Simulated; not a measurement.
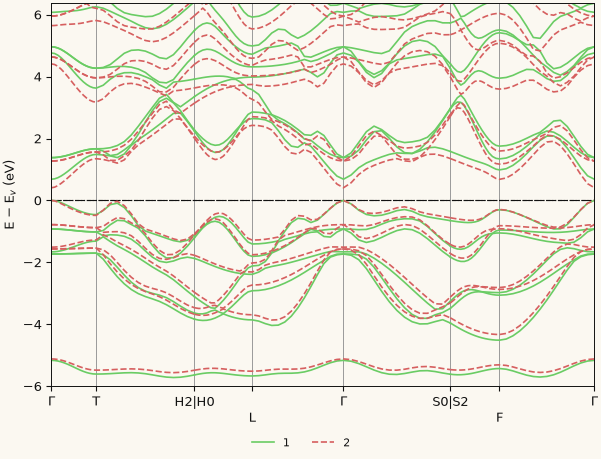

Band structures of TlBiTe2, space group R-3m, 4 atoms in the cell, by two methods on the same cell. Each is counted from its own valence-band top.

Question: Which curve is which? The methods: PBEsol, r2SCAN.

Answer: 1 is r2SCAN; 2 is PBEsol. r2SCAN gives a gap of 0.69 eV along the path and PBEsol gives a gap of 0.41 eV along the path.

Settings. r2SCAN: DFT r2SCAN, scalar-relativistic, plane waves, PAW, no spin polarisation, 12×12×12 k mesh, 500 eV cutoff, Gaussian smearing of 0.02 eV. PBEsol: DFT PBEsol, scalar-relativistic, plane waves, PAW, no spin polarisation, 12×12×12 k mesh, 420 eV cutoff, Gaussian smearing of 0.02 eV.

Spin-orbit coupling is left out, which matters for Bi and others.

Time and hardware: of two timed runs behind this (inputs of 4 atoms), the shorter needed 3.6 min of wall time and the longer 6.1 min, on one thread of Arm Neoverse V2. The hosts were shared, and the program was a development build.
